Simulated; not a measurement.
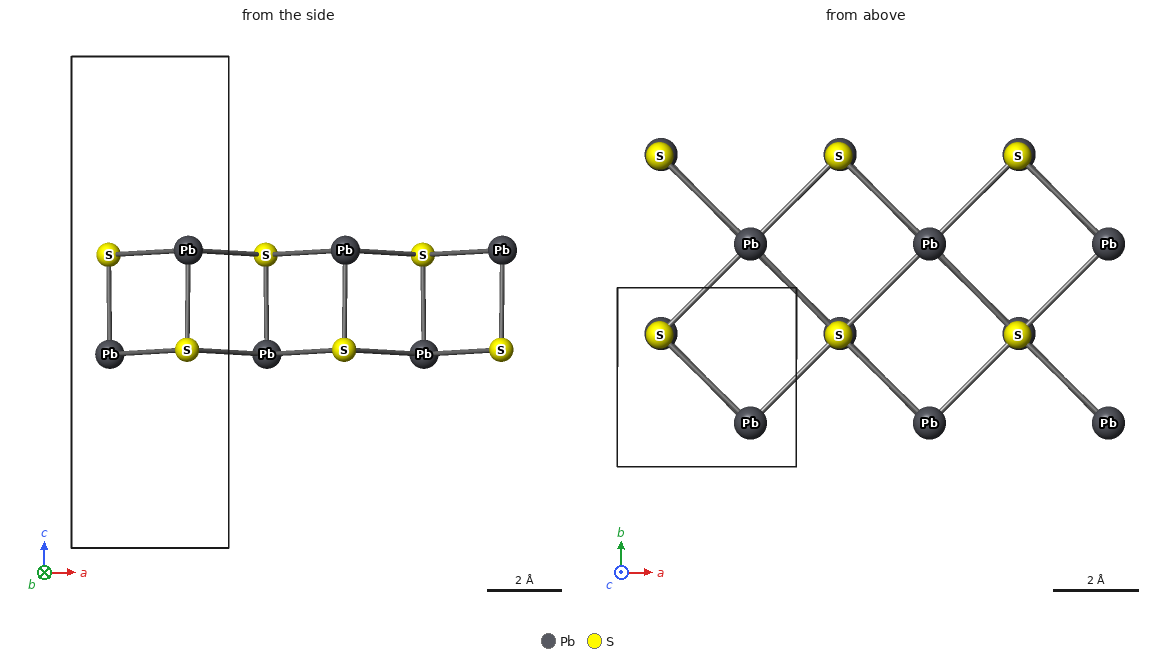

A ball-and-stick picture of a periodic sheet, seen from the side and from above. The surface normal points up in side views; the box is the simulation cell. 3×2 cells are drawn in the plane, with atoms at the edges repeated.

The cell holds 2 Pb, 2 S.

### How is each face terminated?

The top face ends in Pb and S, the bottom face in Pb and S. The two faces are alike.

### What height do the atoms span?

About 2.8 Å from the lowest to the highest atom, with about 10 Å of vacuum to the next image.

### Write the layer sequence, upper face first.

Two planes: PbS / PbS.

### How are the atoms coordinated and connected?

Each Pb atom is coordinated by five S in a distorted square pyramidal arrangement at about 2.7 to 3.1 Å. Each S has five Pb in a distorted square pyramidal arrangement at about 2.7 to 3.1 Å. The bonds build PbS layers parallel to the surface.

The model was built from a structure listed in the Materials Project. The cell was then strained or its atoms displaced on purpose. An electronic-structure calculation with the program was run on it.

Run time: the PBE+D3(BJ) single point behind this (4 atoms in its input) took 9.5 s of wall time on 2 threads of Arm Neoverse N1. Launch command: `dft run input.yaml --threads 2 --pin off --max-ram 2560MiB --backend cpu --events-out ev --progress --plain --runs-dir out`. The host was shared, so the time is rough. The program was a development build.
